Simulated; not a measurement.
**Geometry relaxation, with input and output: Al$_{2}$O$_{3}$ (part 1 of 2)**

The run: geometry relaxation of Al$_{2}$O$_{3}$ (Cmc2₁, 10 atoms in the cell). Method and program: DFT LDA, scalar-relativistic, plane waves, PAW, no spin polarisation.

The structure derives from a Materials Project entry. It belongs to a series of runs on one base structure; here: relaxed functional: LDA.

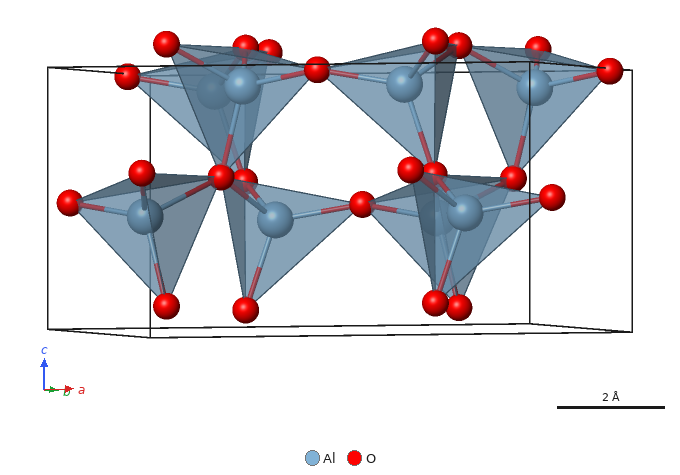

Fig. 1: The structure as given in the input (polyhedral view of the cell 2 times as large as that of the calculation, set on its symmetry axes, seen at an oblique angle; polyhedra are completed across the faces of the cell).

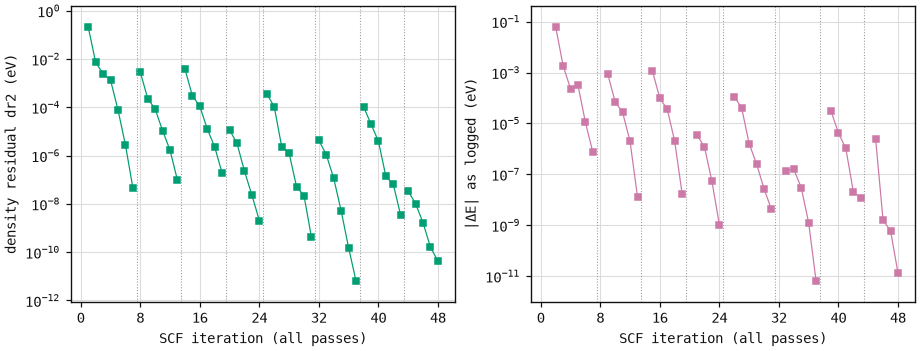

Fig. 2: Convergence of the self-consistent field: density residual dr2 and size of the energy change against the SCF iteration. The dotted lines part the SCF passes of the relaxation: geometry steps, rejected trials and re-solves on a re-selected basis. The 8 passes take 5 to 7 iterations each, 48 in all.

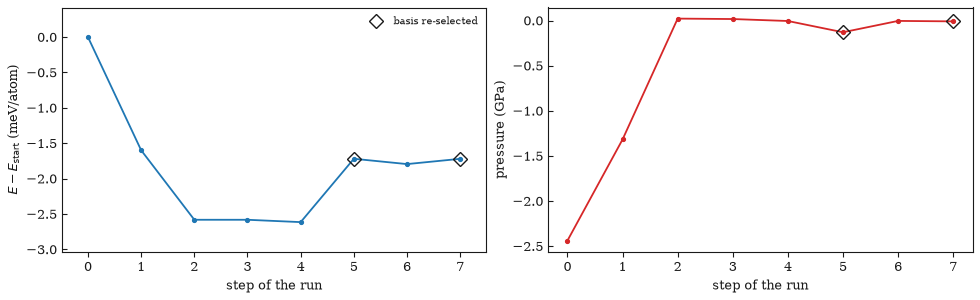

Fig. 3: Progress of the relaxation, step by step (the first geometry is step 0 here and step 1 in the log).

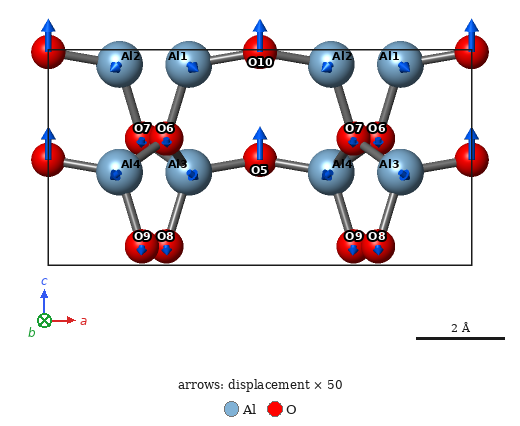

Fig. 4: The starting structure with the displacements (without the part carried along by the change of the cell) as blue arrows, magnified 50 times (ball-and-stick view of the cell 2 times as large as that of the calculation, set on its symmetry axes, along the b axis). The largest moves relative to the cell, 0.015 Å, are those of O5 and O10. Largest moves by element: O 0.015 Å, Al 0.007 Å. The drawn cell changes as follows: a 9.671 → 9.635 Å (−0.4 %), b 5.504 → 5.468 Å (−0.7 %), c 4.925 → 4.889 Å (−0.7 %); the volume changes by −1.7 %. Among the contacts that change: Al1–O6 1.785 → 1.775 Å, Al1–O8 1.799 → 1.789 Å, Al1–O9 1.787 → 1.779 Å, Al1–O10 1.682 → 1.673 Å. The space group stays Cmc2_1 (No. 36). The energy falls by 1.8 meV per atom in 5 geometry steps. Largest force component: 0.1 eV/Å at the start, 0.0011 eV/Å at the end. The pressure goes from −2.44 to −0.01 GPa. 1 further SCF at an unchanged geometry re-selected the plane-wave basis for the new cell. The energy change given includes the shifts at the re-selections in mid-walk, which come without any move. A last SCF at the same geometry on a re-selected plane-wave basis shifts the energy by +0.1 meV per atom. (Atoms are counted from 1 in the order of the input.)

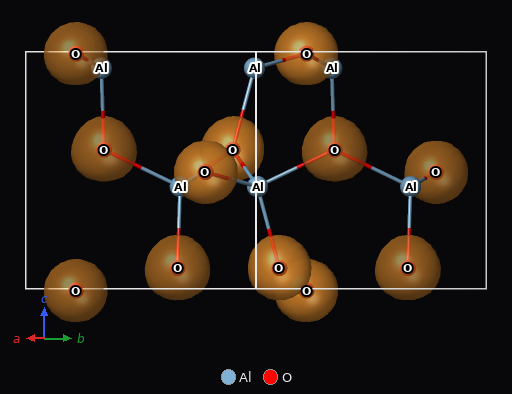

Fig. 5: Isosurface of the valence charge density (pseudo) at 1.5 e/Å³ (orange), seen along [110]. Sticks mark near contacts. The outline is the cell set on symmetry axes. At this value the density breaks into separate islands; it holds about 50 % of the electrons treated as valence. It is pinched off along the Al–O (1.67 Å) and Al–O (1.78 Å) contacts. On the grid the lowest density along these lines, outside the cores, is 0.73 e/Å³ (Al–O, 1.67 Å) and 0.6 e/Å³ (Al–O, 1.78 Å). The fields are those of the smooth PAW valence density.

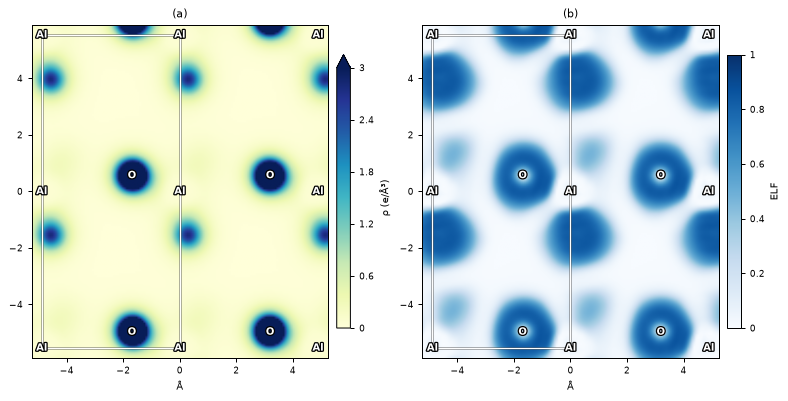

Fig. 6: (a) valence charge density (pseudo); (b) ELF on the (11̄0) plane of the conventional cell. Al–O (1.78 Å): ρ at the midpoint is about 0.76 e/Å³; the ELF is about 0.85 at the midpoint. Away from the nuclei the density in this plane falls to 0.005 e/Å³ at its lowest.

The input that produced these results follows, with the program's output.

The input
```yaml
crystal:
  lattice:
    - [4.83555843, -2.75216853, 0.0]
    - [4.83555843, 2.75216853, 0.0]
    - [0.0, 0.0, 4.92453293]
  atoms:
    - { symbol: Al, position: [0.99232898, 0.67136322, 0.93177223] }
    - { symbol: Al, position: [0.32863678, 0.00767102, 0.93177223] }
    - { symbol: Al, position: [0.67136322, 0.99232898, 0.43177223] }
    - { symbol: Al, position: [0.00767102, 0.32863678, 0.43177223] }
    - { symbol: O, position: [0.78089821, 0.21910179, 0.4891512] }
    - { symbol: O, position: [0.89893713, 0.65883601, 0.58752217] }
    - { symbol: O, position: [0.34116399, 0.10106287, 0.58752217] }
    - { symbol: O, position: [0.65883601, 0.89893713, 0.08752217] }
    - { symbol: O, position: [0.10106287, 0.34116399, 0.08752217] }
    - { symbol: O, position: [0.21910179, 0.78089821, 0.9891512] }
basis:
  ecutwfc: 420
kpoints:
  mp_grid: { grid: [6, 6, 6] }
hamiltonian:
  xc: lda
scf:
  occupations: { method: gaussian, width: 0.02 }
output:
  forces: true
  stress: true
  eigenvalues: true
  write_density: true
  write_potential: true
  elf: true
  volumetric_format: npy
relax:
  adjacent_minimum: "off"
  f_tol: 0.01
  max_steps: 60
  cell: { stress_tol: 0.05 }
```

Run as:
```bash
dft run input.yaml --threads 2 --pin off --max-ram 5120MiB --backend cpu --events-out ev --progress --plain --runs-dir out
```

Output
```
Engine: dft, x86_64-unknown-linux-gnu
Pseudopotentials: kind: paw
Pseudopotential: Al, paw, valence charge 3, recommended cutoff 420 eV (normal), Al.paw
Pseudopotential: O, paw, valence charge 6, recommended cutoff 420 eV (normal), O.paw
Functional definition: SPW92
  exchange = slater_x
  correlation = pw_c
Crystal: 10 atoms, lattice volume = 131.074 Å³
Basis set: ecut = 420 eV, 2557 PW (Γ)
Bands: 34, of which v1, the nominal top of the filled ones, is band 24 counted from 1 (23 counted from 0)
Symmetry: 4 space group operations
Space group: Cmc21 (ITA 36), of the structure as read, at distance tolerance 5.1e-5 Å
k-points: 52 of 216 (time reversal used)
Non-local potential: Al, projectors of the file, l = 0: 2, l = 1: 2, l = 2: 1
Non-local potential: O, projectors of the file, l = 0: 2, l = 1: 2, l = 2: 1
PAW form: soft (Blöchl's): semilocal exchange-correlation on the pseudo side does not see the compensation charge
PAW frozen core: Al, regenerated for the run's functional, and the local potential with it (the file was generated under x = pbe(κ = 0.804, μ = 0.2195149727645171), c = pbe(β = 0.06672455060314922))
PAW frozen core: O, regenerated for the run's functional, and the local potential with it (the file was generated under x = pbe(κ = 0.804, μ = 0.2195149727645171), c = pbe(β = 0.06672455060314922))
PAW one-centre angular grid: Al, 110 points (default); XC on 64 Gauss nodes
PAW one-centre angular grid: O, 110 points (default); XC on 64 Gauss nodes
Initial density: superposition of atomic densities (neutral atoms: chi_scale 0, normalization atom), corrected by the library's trained network
Initial wavefunctions: pseudopotential atomic-orbital guess
Functional: x = slater, c = lda
SCF iter   1: F=—  HF=-5398.143398 eV  |F-HF|=—  |Δ(HF+E_count)|=         —  Δρ=1.31e-2  dr2=2.18e-1  ethr=1.77e-3  ⟨swp⟩=6.9  Hψ=9139  notcnv=0  defer=9
preconditioner: auto → Resta (q_TF=auto, 2.308 Å⁻¹)  ε∞=3.2  [insulator: Δε(μ)=4.028 eV  Ē_g=15.118 eV  σ=0.020 eV  W_gap=1.00  n_scr=26 (ndim 8)  ℏωp=22.5 eV  f_vac=0.123  D(μ)=0.00/eV (n_scr^D=0)  ε∞_Penn≈3.2]
SCF iter   2: F=—  HF=-5398.080833 eV  |F-HF|=—  |Δ(HF+E_count)|=   6.26e-2  Δρ=3.89e-3  dr2=7.42e-3  ethr=4.55e-4  ⟨swp⟩=2.6  Hψ=3499  notcnv=0  defer=150
SCF iter   3: F=—  HF=-5398.078959 eV  |F-HF|=—  |Δ(HF+E_count)|=   1.87e-3  Δρ=1.65e-3  dr2=2.47e-3  ethr=1.55e-5  ⟨swp⟩=2.2  Hψ=2807  notcnv=0  defer=150
SCF iter   4: F=—  HF=-5398.078727 eV  |F-HF|=—  |Δ(HF+E_count)|=   2.32e-4  Δρ=1.13e-3  dr2=1.36e-3  ethr=5.16e-6  ⟨swp⟩=2.2  Hψ=2319  notcnv=0  defer=150
SCF iter   5: F=—  HF=-5398.078405 eV  |F-HF|=—  |Δ(HF+E_count)|=   3.22e-4  Δρ=2.26e-4  dr2=8.03e-5  ethr=2.83e-6  ⟨swp⟩=2.7  Hψ=2644  notcnv=0  defer=150
SCF iter   6: F=—  HF=-5398.078416 eV  |F-HF|=—  |Δ(HF+E_count)|=   1.10e-5  Δρ=3.57e-5  dr2=2.83e-6  ethr=1.67e-7  ⟨swp⟩=2.5  Hψ=2387  notcnv=0  defer=150
SCF iter   7: F=-5398.078417 eV  HF=-5398.078417 eV  |F-HF|=1.66e-8  |Δ(HF+E_count)|=   7.42e-7  Δρ=4.49e-6  dr2=4.75e-8  ethr=2.08e-10  ⟨swp⟩=13.1  Hψ=13593  notcnv=0
SCF 1 converged in 7 iterations: F = -5398.078417 eV  dr2 = 4.75e-8
  greatest PAW one-centre occupation: 0.856 electrons in one spin orbital (limit 2), on the O atom at site 9 (counted from 0), in its partial waves of l = 0
relax step   1: F+E_penalty+E_count = -5398.07841672 eV  Δ(F+E_penalty+E_count) = +0.000e0 eV  max|allowed force component| = 1.048e-1 eV/Å  Δτ_max = 0.0000 Å  P = -2.438 GPa  Ω = 131.074 Å³  (7 SCF iters, dr2 threshold 1.00e-7 eV, accepted)
Crystal: 10 atoms, lattice volume = 130.088 Å³
Basis set: ecut = 420 eV, 2549 PW (Γ)
Initial density: handed on by an earlier stage of this run
Initial wavefunctions: those handed on with the density
iter 1 solved again at ethr=6.51e-6 eV; its pass at ethr=3.10e-3 eV (dr2=3.12e-3 eV) is discarded
SCF iter   1: F=—  HF=-5398.095374 eV  |F-HF|=—  |Δ(HF+E_count)|=         —  Δρ=1.53e-3  dr2=2.90e-3  ethr=6.51e-6  ⟨swp⟩=3.0  Hψ=7862  notcnv=0
preconditioner: auto → Resta (q_TF=auto, 2.311 Å⁻¹)  ε∞=3.2  [insulator: Δε(μ)=4.239 eV  Ē_g=15.321 eV  σ=0.020 eV  W_gap=1.00  n_scr=26 (ndim 8)  ℏωp=22.6 eV  f_vac=0.111  D(μ)=0.00/eV (n_scr^D=0)  ε∞_Penn≈3.2]
SCF iter   2: F=—  HF=-5398.094503 eV  |F-HF|=—  |Δ(HF+E_count)|=   8.71e-4  Δρ=5.02e-4  dr2=2.33e-4  ethr=6.04e-6  ⟨swp⟩=2.0  Hψ=3205  notcnv=0
SCF iter   3: F=—  HF=-5398.094432 eV  |F-HF|=—  |Δ(HF+E_count)|=   7.06e-5  Δρ=2.26e-4  dr2=8.47e-5  ethr=4.85e-7  ⟨swp⟩=2.0  Hψ=2807  notcnv=0
SCF iter   4: F=—  HF=-5398.094405 eV  |F-HF|=—  |Δ(HF+E_count)|=   2.72e-5  Δρ=8.90e-5  dr2=1.09e-5  ethr=1.77e-7  ⟨swp⟩=3.0  Hψ=3016  notcnv=0
SCF iter   5: F=—  HF=-5398.094403 eV  |F-HF|=—  |Δ(HF+E_count)|=   1.96e-6  Δρ=3.17e-5  dr2=1.67e-6  ethr=2.27e-8  ⟨swp⟩=2.6  Hψ=2751  notcnv=0
SCF iter   6: F=-5398.094403 eV  HF=-5398.094403 eV  |F-HF|=1.67e-8  |Δ(HF+E_count)|=   1.30e-8  Δρ=6.23e-6  dr2=9.55e-8  ethr=2.08e-9  ⟨swp⟩=10.6  Hψ=13198  notcnv=0
SCF 2 converged in 6 iterations: F = -5398.094403 eV  dr2 = 9.55e-8
relax step   2: F+E_penalty+E_count = -5398.09440282 eV  Δ(F+E_penalty+E_count) = -1.599e-2 eV  max|allowed force component| = 6.295e-2 eV/Å  Δτ_max = 0.0032 Å  P = -1.317 GPa  Ω = 130.088 Å³  energy of the carried Pulay correction = +4.551e-3 eV  (6 SCF iters, dr2 threshold 1.00e-6 eV, accepted)
Crystal: 10 atoms, lattice volume = 128.966 Å³
Basis set: ecut = 420 eV, 2509 PW (Γ)
iter 1 solved again at ethr=8.68e-6 eV; its pass at ethr=3.10e-3 eV (dr2=4.17e-3 eV) is discarded
SCF iter   1: F=—  HF=-5398.105520 eV  |F-HF|=—  |Δ(HF+E_count)|=         —  Δρ=1.78e-3  dr2=3.89e-3  ethr=8.68e-6  ⟨swp⟩=2.1  Hψ=6977  notcnv=0
preconditioner: auto → Resta (q_TF=auto, 2.314 Å⁻¹)  ε∞=3.2  [insulator: Δε(μ)=4.296 eV  Ē_g=15.387 eV  σ=0.020 eV  W_gap=1.00  n_scr=26 (ndim 8)  ℏωp=22.7 eV  f_vac=0.109  D(μ)=0.00/eV (n_scr^D=0)  ε∞_Penn≈3.2]
SCF iter   2: F=—  HF=-5398.104361 eV  |F-HF|=—  |Δ(HF+E_count)|=   1.16e-3  Δρ=5.76e-4  dr2=3.04e-4  ethr=8.10e-6  ⟨swp⟩=2.0  Hψ=3224  notcnv=0
SCF iter   3: F=—  HF=-5398.104263 eV  |F-HF|=—  |Δ(HF+E_count)|=   9.81e-5  Δρ=2.55e-4  dr2=1.11e-4  ethr=6.33e-7  ⟨swp⟩=2.0  Hψ=2808  notcnv=0
SCF iter   4: F=—  HF=-5398.104226 eV  |F-HF|=—  |Δ(HF+E_count)|=   3.61e-5  Δρ=9.64e-5  dr2=1.28e-5  ethr=2.32e-7  ⟨swp⟩=3.0  Hψ=3016  notcnv=0
SCF iter   5: F=—  HF=-5398.104224 eV  |F-HF|=—  |Δ(HF+E_count)|=   1.99e-6  Δρ=3.86e-5  dr2=2.31e-6  ethr=2.66e-8  ⟨swp⟩=2.5  Hψ=2767  notcnv=0
SCF iter   6: F=-5398.104225 eV  HF=-5398.104225 eV  |F-HF|=1.24e-8  |Δ(HF+E_count)|=   1.70e-8  Δρ=9.56e-6  dr2=1.88e-7  ethr=2.08e-9  ⟨swp⟩=10.7  Hψ=13240  notcnv=0
SCF 3 converged in 6 iterations: F = -5398.104225 eV  dr2 = 1.88e-7
relax step   3: F+E_penalty+E_count = -5398.10422452 eV  Δ(F+E_penalty+E_count) = -9.822e-3 eV  max|allowed force component| = 1.821e-2 eV/Å  Δτ_max = 0.0031 Å  P = +0.022 GPa  Ω = 128.966 Å³  energy of the carried Pulay correction = +9.774e-3 eV  (6 SCF iters, dr2 threshold 1.00e-6 eV, accepted)
Crystal: 10 atoms, lattice volume = 128.978 Å³
iter 1 solved again at ethr=2.29e-8 eV; its pass at ethr=3.10e-3 eV (dr2=1.10e-5 eV) is discarded
SCF iter   1: F=—  HF=-5398.104231 eV  |F-HF|=—  |Δ(HF+E_count)|=         —  Δρ=8.26e-5  dr2=1.16e-5  ethr=2.29e-8  ⟨swp⟩=2.7  Hψ=7364  notcnv=0
preconditioner: auto → Resta (q_TF=auto, 2.314 Å⁻¹)  ε∞=3.2  [insulator: Δε(μ)=4.280 eV  Ē_g=15.369 eV  σ=0.020 eV  W_gap=1.00  n_scr=26 (ndim 8)  ℏωp=22.7 eV  f_vac=0.111  D(μ)=0.00/eV (n_scr^D=0)  ε∞_Penn≈3.2]
SCF iter   2: F=—  HF=-5398.104228 eV  |F-HF|=—  |Δ(HF+E_count)|=   3.51e-6  Δρ=4.20e-5  dr2=3.21e-6  ethr=2.29e-8  ⟨swp⟩=2.0  Hψ=1967  notcnv=0
SCF iter   3: F=—  HF=-5398.104226 eV  |F-HF|=—  |Δ(HF+E_count)|=   1.19e-6  Δρ=1.49e-5  dr2=2.29e-7  ethr=6.69e-9  ⟨swp⟩=2.0  Hψ=2357  notcnv=0
SCF iter   4: F=—  HF=-5398.104226 eV  |F-HF|=—  |Δ(HF+E_count)|=   5.37e-8  Δρ=3.94e-6  dr2=2.32e-8  ethr=4.77e-10  ⟨swp⟩=2.0  Hψ=2798  notcnv=0
SCF iter   5: F=-5398.104226 eV  HF=-5398.104226 eV  |F-HF|=8.34e-10  |Δ(HF+E_count)|=   1.07e-9  Δρ=1.10e-6  dr2=2.05e-9  ethr=4.32e-11  ⟨swp⟩=7.8  Hψ=9370  notcnv=0
SCF 4 converged in 5 iterations: F = -5398.104226 eV  dr2 = 2.05e-9
relax step   4: F+E_penalty+E_count = -5398.10422641 eV  Δ(F+E_penalty+E_count) = -1.894e-6 eV  max|allowed force component| = 1.608e-2 eV/Å  Δτ_max = 0.0014 Å  P = +0.017 GPa  Ω = 128.978 Å³  energy of the carried Pulay correction = +9.716e-3 eV  (5 SCF iters, dr2 threshold 2.07e-8 eV, accepted)
Crystal: 10 atoms, lattice volume = 128.942 Å³
iter 1 solved again at ethr=7.23e-7 eV; its pass at ethr=3.10e-3 eV (dr2=3.47e-4 eV) is discarded
SCF iter   1: F=—  HF=-5398.104713 eV  |F-HF|=—  |Δ(HF+E_count)|=         —  Δρ=4.71e-4  dr2=3.65e-4  ethr=7.23e-7  ⟨swp⟩=2.7  Hψ=7101  notcnv=0
preconditioner: auto → Resta (q_TF=auto, 2.314 Å⁻¹)  ε∞=3.2  [insulator: Δε(μ)=4.272 eV  Ē_g=15.369 eV  σ=0.020 eV  W_gap=1.00  n_scr=26 (ndim 8)  ℏωp=22.7 eV  f_vac=0.111  D(μ)=0.00/eV (n_scr^D=0)  ε∞_Penn≈3.2]
SCF iter   2: F=—  HF=-5398.104599 eV  |F-HF|=—  |Δ(HF+E_count)|=   1.14e-4  Δρ=2.44e-4  dr2=1.07e-4  ethr=7.23e-7  ⟨swp⟩=2.0  Hψ=2028  notcnv=0
SCF iter   3: F=—  HF=-5398.104558 eV  |F-HF|=—  |Δ(HF+E_count)|=   4.03e-5  Δρ=4.50e-5  dr2=2.39e-6  ethr=2.22e-7  ⟨swp⟩=2.0  Hψ=2441  notcnv=0
SCF iter   4: F=—  HF=-5398.104557 eV  |F-HF|=—  |Δ(HF+E_count)|=   1.62e-6  Δρ=3.62e-5  dr2=1.27e-6  ethr=4.99e-9  ⟨swp⟩=2.1  Hψ=2946  notcnv=0
SCF iter   5: F=—  HF=-5398.104557 eV  |F-HF|=—  |Δ(HF+E_count)|=   2.58e-7  Δρ=6.80e-6  dr2=5.18e-8  ethr=2.64e-9  ⟨swp⟩=2.0  Hψ=2706  notcnv=0
SCF iter   6: F=—  HF=-5398.104557 eV  |F-HF|=—  |Δ(HF+E_count)|=   2.73e-8  Δρ=4.83e-6  dr2=2.22e-8  ethr=3.37e-11  ⟨swp⟩=10.0  Hψ=10892  notcnv=0
SCF iter   7: F=-5398.104557 eV  HF=-5398.104557 eV  |F-HF|=4.07e-10  |Δ(HF+E_count)|=   4.18e-9  Δρ=6.53e-7  dr2=4.20e-10  ethr=3.37e-11  ⟨swp⟩=7.0  Hψ=9064  notcnv=0
SCF 5 converged in 7 iterations: F = -5398.104557 eV  dr2 = 4.20e-10
relax step   5: F+E_penalty+E_count = -5398.10455661 eV  Δ(F+E_penalty+E_count) = -3.302e-4 eV  max|allowed force component| = 3.250e-3 eV/Å  Δτ_max = 0.0078 Å  P = -0.005 GPa  Ω = 128.942 Å³  energy of the carried Pulay correction = +9.885e-3 eV  (7 SCF iters, dr2 threshold 1.62e-8 eV, accepted)
Initial wavefunctions: pseudopotential atomic-orbital guess (no wavefunctions were taken with the density)
iter 1 solved again at ethr=1.73e-7 eV; its pass at ethr=3.10e-3 eV (dr2=8.32e-5 eV) is discarded
```

Time and hardware: the LDA cell relaxation behind this (10 atoms in its input) took 4.5 min on 2 threads of AMD EPYC (Zen 3), with a peak memory of 0.49 GiB. The host was shared, so the time is rough. The program was a development build.
